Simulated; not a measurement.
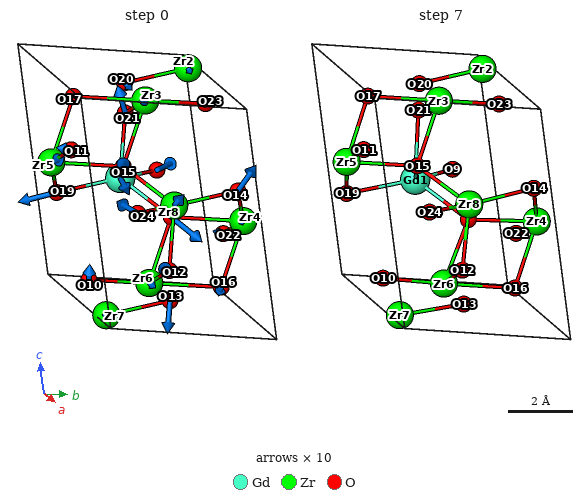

The structure of a defect cell of composition GdZr7O16 before (left) and after (right) a relaxation, at one scale. The blue arrows give the displacements, magnified 10 times.

Style: ball-and-stick. Shown: the cell of the calculation, slightly off an axis.

Method: DFT PBE, scalar-relativistic, plane waves, PAW. Set-up: plane-wave cutoff 420 eV; k-point mesh 2 × 2 × 2; occupations gaussian; smearing width 0.02 eV; mesh shifted by (0.5, 0.5, 0.5); collinear spin; atoms relaxed in a fixed cell; force threshold 0.03 eV/Å; at most 40 steps.

### What changed between the two?

The largest move is that of an O atom, 0.15 Å roughly along [2 1 −1]. By element the largest moves are O 0.15 Å, Zr 0.07 Å, Gd 0.07 Å. The lattice vectors keep their values. Among the contacts that change: Gd–O 2.058 → 2.207 Å, Gd–O 2.175 → 2.320 Å, Gd–O 2.167 → 2.301 Å, Gd–O 2.083 → 2.194 Å. Among the angles between lasting bonds that change: Zr–O–Zr 145.8° → 152.1°, Zr–O–Zr 132.6° → 138.4°, Gd–O–Zr 106.7° → 102.2°. After 6 accepted moves (7 points after the start) the energy has fallen by 0.832 eV per cell of the calculation. Largest force component: 2.1 eV/Å at the start, 0.012 eV/Å at the end. The line search rejected the trial step at point 6 of the run, counted from 0. The run took 55 s on 8 threads of Arm Neoverse V2, on a shared host, peak memory 1.6 GiB.

Limits of the set-up: the k-point mesh may be coarse for a cell with partly filled bands; the periodic images lie only 6.8 Å apart, so the values are limited by the cell's size.
